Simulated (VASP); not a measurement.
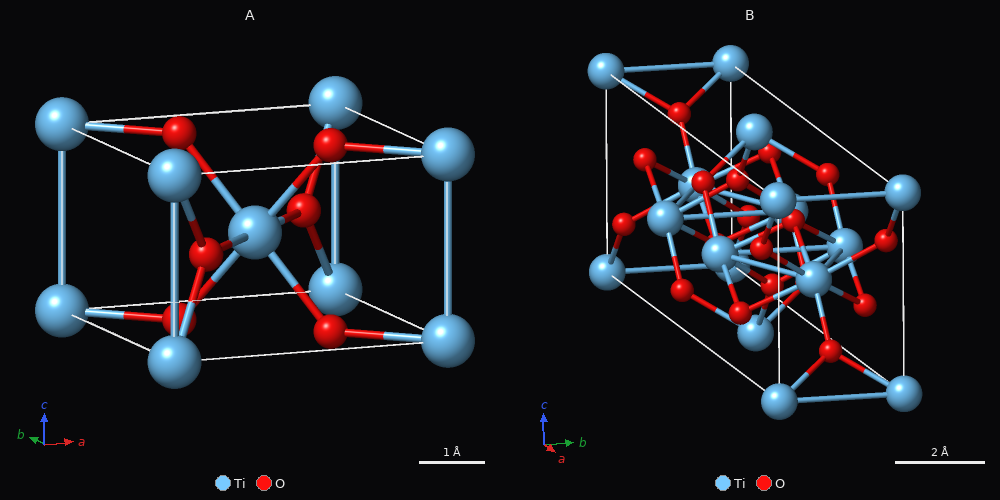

Two structures of TiO₂, each relaxed (cell and atoms) at zero pressure; conventional cells in solid outline, small ones repeated, each panel with its own scale. Alike in all runs: VASP 6.6.1; functional LDA; VASP's PAW LDA potentials, release 64 (Ti_sv, O); cutoff 600 eV; occupations fermi-dirac, width 0.05 eV; no spin polarisation; no spin-orbit coupling. The k meshes have like spacings.

> Name the structure in each panel.

A: rutile, P4₂/mnm; B: 18 atoms a cell on a base-centred monoclinic lattice, C2/m.

> Rank them by energy, lowest first.

A, then B (+39 meV/atom), static energies at zero smearing.

> Collect the results in a table.

| panel | space group | E − E(lowest) (meV/atom) | volume (Å³/atom) | gap (eV) |
| --- | --- | --- | --- | --- |
| A | P4₂/mnm | 0 | 10.1 | 1.82 |
| B | C2/m | 39 | 10.6 | 2.30 |

The starts are database entries or structure types tried for this composition, and the most stable form need not be among them. Approximate functionals can misorder forms that lie within a few tens of meV/atom, as they do the rutile and anatase forms of TiO₂. Gaps are the least found on the k-mesh, which misses some points of high symmetry; where the band edges lie there, the true gap is smaller, at times by an eV.

Caveat: semilocal functionals give gaps below the measured ones.

Timing: of two timed runs behind this (LDA cell relaxation; inputs of 6 to 9 atoms), the shorter took 4 min of wall time and the longer 63 min, on one MPI rank of Intel Xeon 6975P-C (Granite Rapids) or Intel Xeon Platinum 8488C (Sapphire Rapids). Launch command: `mpirun -np 1 vasp_std > vasp.out`. The hosts were shared with other jobs, which can slow a run.
